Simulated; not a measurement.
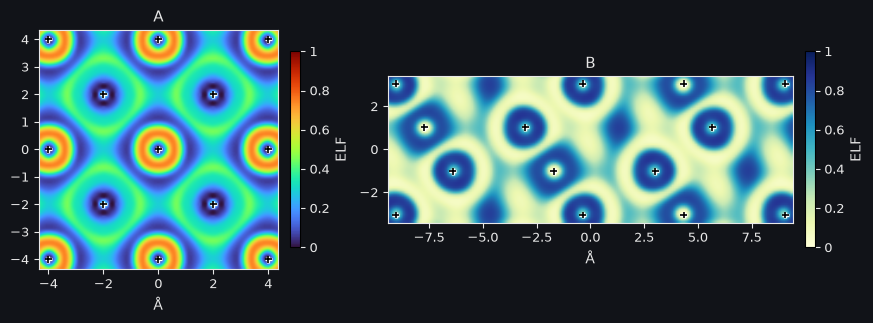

The electron localisation function of 2 systems, each on a plane through atoms (crosses mark nuclei in the plane).

Level of theory: DFT LDA, scalar-relativistic, plane waves, PAW.

System 1: Y$_{2}$C, the (110) plane of the conventional cell. Space group R-3m.

```
CELL_PARAMETERS angstrom
3.52476 0.00000 0.00000
-1.76238 3.05253 0.00000
0.00000 0.00000 18.11271
ATOMIC_POSITIONS crystal
Y 0.00000 0.00000 0.25999
Y 0.66667 0.33333 0.59333
Y 0.33333 0.66667 0.92666
Y 0.66667 0.33333 0.07334
Y 0.33333 0.66667 0.40667
Y 0.00000 0.00000 0.74001
C 0.00000 0.00000 0.00000
C 0.66667 0.33333 0.33333
C 0.33333 0.66667 0.66667
```

System 2: ScGa$_{3}$, the (010) plane of the conventional cell. Space group Pm-3m.

```xyz
4
Lattice="3.9991 0.0000 0.0000 0.0000 3.9991 0.0000 0.0000 0.0000 3.9991" Properties=species:S:1:pos:R:3 pbc="T T T"
Sc    0.0000    0.0000    0.0000
Ga    0.0000    1.9995    1.9995
Ga    1.9995    0.0000    1.9995
Ga    1.9995    1.9995    0.0000
```

### Which map belongs to which system?

Panel A is system 2, ScGa$_{3}$: the plane holds Sc and Ga. Sc–Ga (2.83 Å): the ELF is about 0.25 at the midpoint; no shared electron pair shows on this line. Panel B is system 1, Y$_{2}$C: the plane holds Y and C. Y–C (2.43 Å): the ELF peaks at about 0.80 in the valence shell of C, 0.7 Å from its nucleus, and is about 0.20 at the midpoint; no shared electron pair shows on this line.

Run times: of two timed runs behind this (LDA cell relaxation; inputs of 3 to 4 atoms), the shorter took 14 s of wall time and the longer 25 s, on one thread of AMD EPYC 9R45 (Zen 5) or Arm Neoverse V2. Launch command: `dft run input.yaml --threads 1 --pin off --max-ram 3072MiB --backend cpu --events-out ev --progress --plain --runs-dir out`. The hosts were shared, so the times are rough. The program was a development build.
